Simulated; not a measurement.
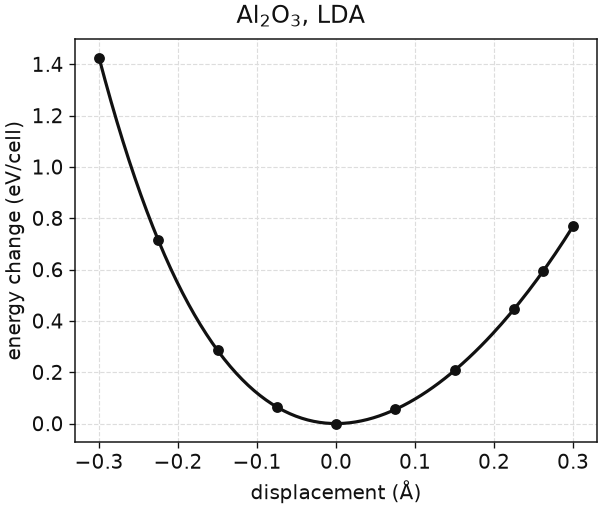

Plotted: energy change against displacement for Al₂O₃, space group P-6m2 (No. 187).

Structure:
```xyz
5
Lattice="2.8381 0.0000 0.0000 -1.4191 2.4579 0.0000 0.0000 0.0000 9.3399" Properties=species:S:1:pos:R:3 pbc="T T T"
Al    0.0000    0.0000    1.3726
Al    0.0000    0.0000    7.9673
O     0.0000    1.6386    2.0401
O     1.4191    0.8193    0.0000
O     0.0000    1.6386    7.2999
```

Method: one atom of a crystal moved along a line, all else fixed, by plane-wave density functional theory with PAW datasets, free energies less that of the undisturbed cell; scalar-relativistic. Level: LDA, no spin polarisation.

```tsv
setting	value
wave cutoff	420 eV
k mesh	12×12×4
occupations	Gaussian
smearing width	0.05 eV
k shift	(0, 0, 0) (mesh steps)
start	relaxed
moved atom	1
direction	(0, -0.7666, -0.6421) (Cartesian unit vector)
```

**Does the undistorted structure sit at the bottom of the curve?**

Yes: the energy rises on both sides of the starting structure, which is therefore a minimum along this path.

**What does the calculation give for the harmonic force constant k (E = k x²/2 near the start)?**

21.1 eV/Å².

Cost: 10 of the runs behind this (LDA single point; inputs of 5 atoms) took 8.2 to 21 s of wall time each (median 16 s), on one thread of Intel Xeon Platinum 8259CL (Skylake/Cascade Lake). Launch command: `dft run input.yaml --threads 1 --pin off --max-ram 2560MiB --backend cpu --events-out ev --progress --plain --runs-dir out`. The hosts were shared with other jobs. The program was a development build.
